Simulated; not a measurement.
## Electronic structure of InBi7Se12 (cell with a defect) in real space

```xyz
20
Lattice="2.0715 1.1960 9.5453 -4.1430 2.3920 19.0907 0.0000 -4.7839 19.0907" Properties=species:S:1:pos:R:3 pbc="T T T"
In    0.0000    0.0000   11.4345
Bi   -0.0019   -2.3902   21.0184
Bi   -2.0709    1.1934   21.0184
Bi   -2.0704   -1.1953   30.5644
Bi    0.0123    0.0071   17.1925
Bi   -0.0038   -2.4051   26.7239
Bi   -2.0848    1.1993   26.7239
Bi   -2.0726   -1.1966   36.2773
Se    1.9842    1.1456    9.5988
Se    0.0008   -2.2859    9.6047
Se   -1.9793    1.1436    9.6047
Se   -2.0707   -1.1955   19.0847
Se   -0.0029   -0.0017    6.0448
Se    0.0274   -2.4082   15.6249
Se   -2.0718    1.2278   15.6249
Se   -2.1030   -1.2142   25.1499
Se    0.0806    0.0466   22.4986
Se    0.0013   -2.4809   32.0350
Se   -2.1479    1.2416   32.0350
Se   -2.0702   -1.1952   41.6814
```

These are results of DFT, PBE, plane-wave PAW, default files, scalar-relativistic, not measurements.

In a PAW calculation such maps are meaningful between the atoms, not at the nuclei.

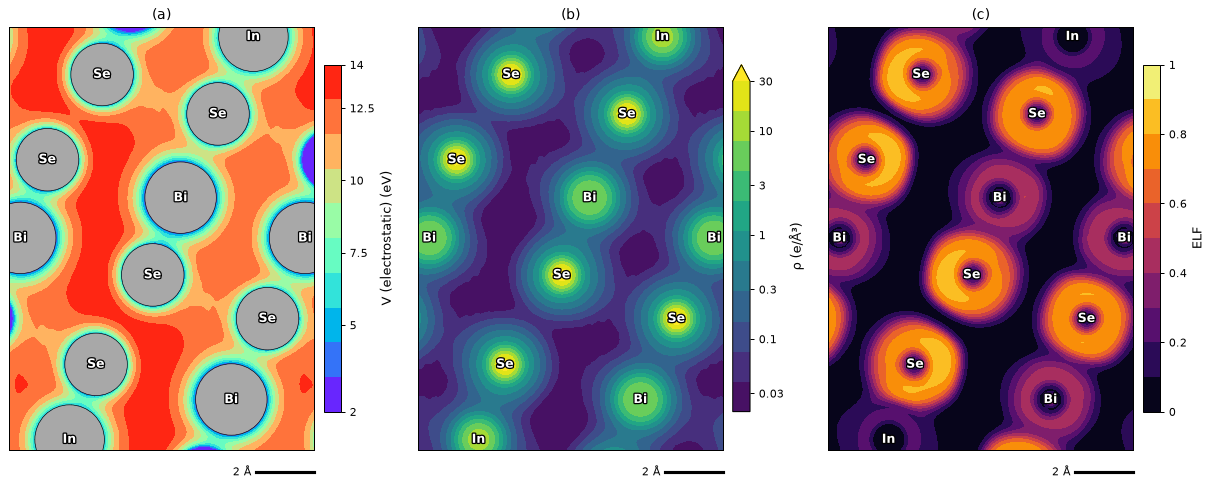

Figure 1. (a) electrostatic potential (local pseudopotential plus Hartree) felt by an electron; (b) valence pseudo-density; (c) ELF on the (011̄) plane of the calculation cell. Grey discs cover the atomic cores in the potential map.

Interpret the plot.

Answer. Atoms in the plane: In, Bi and Se. In–Se (2.76 Å): the density is about 0.34 e/Å³ at the midpoint; the ELF is about 0.50 at the midpoint. Bi–Se (2.84 Å): the density is about 0.35 e/Å³ at the midpoint; the ELF is about 0.50 at the midpoint and 0.35 at its lowest between the atoms. Bi–Se (2.86 Å): the density is about 0.33 e/Å³ at the midpoint; the ELF is about 0.45 at the midpoint and 0.35 at its lowest between the atoms. In–Se (2.94 Å): the density is about 0.24 e/Å³ at the midpoint; the ELF is about 0.40 at the midpoint and 0.15 at its lowest between the atoms. Bi–Se (3.08 Å): ρ is about 0.22 e/Å³ halfway; the ELF is about 0.30 at the midpoint. Between the atoms the lowest density in this plane is 0.01 e/Å³. The ELF also peaks beside Se, away from the bonds: lone-pair regions. The features right at Bi lie inside the PAW spheres, where the map follows smoothed inner orbitals and isn't to be read closely. Outside the cores the potential energy rises away from the atoms and is highest about 2.0 Å from the nearest atoms; its zero is arbitrary.

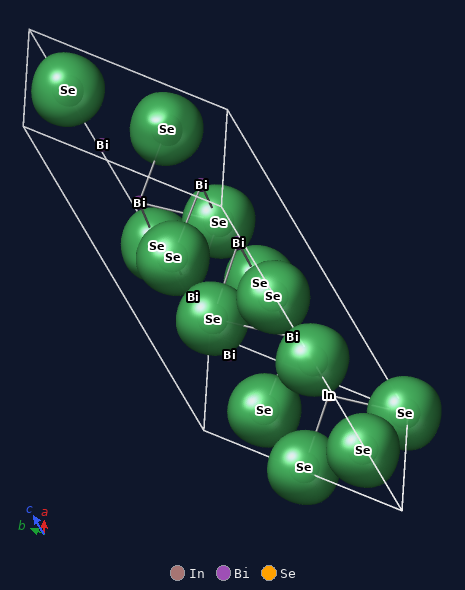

Figure 2. Isosurface of the ELF at 0.65 (green), seen slightly off an axis. Core shells and regions of very low density are left out. Sticks mark near contacts.

Identify the bonds, lone pairs and shells in this picture.

Answer. The ELF exceeds this value in twelve regions wrapped around Se (the valence shell of each), counted in one cell of 20 atoms. Regions shared between cells count once. Along the contacts the grid gives the following. In–Se (2.75 Å): the ELF is about 0.50 at the midpoint. Bi–Se (2.83 Å): the ELF is about 0.50 at the midpoint and 0.35 at its lowest between the atoms.

Metal or insulator at this level of theory?

Answer. It is gapped, with a Kohn–Sham gap of 0.54 eV on the k-point mesh (the band edges may lie off the mesh, which would make the gap smaller).

Time and hardware: the run behind this (20 atoms in its input) took 2 min (wall time) on 4 threads of AMD EPYC 9R45 (Zen 5). The command was `dft run input.yaml --threads 4 --pin off --max-ram 8192MiB --backend cpu --events-out ev --progress --plain --runs-dir out`. The host was shared, and the program was a development build.
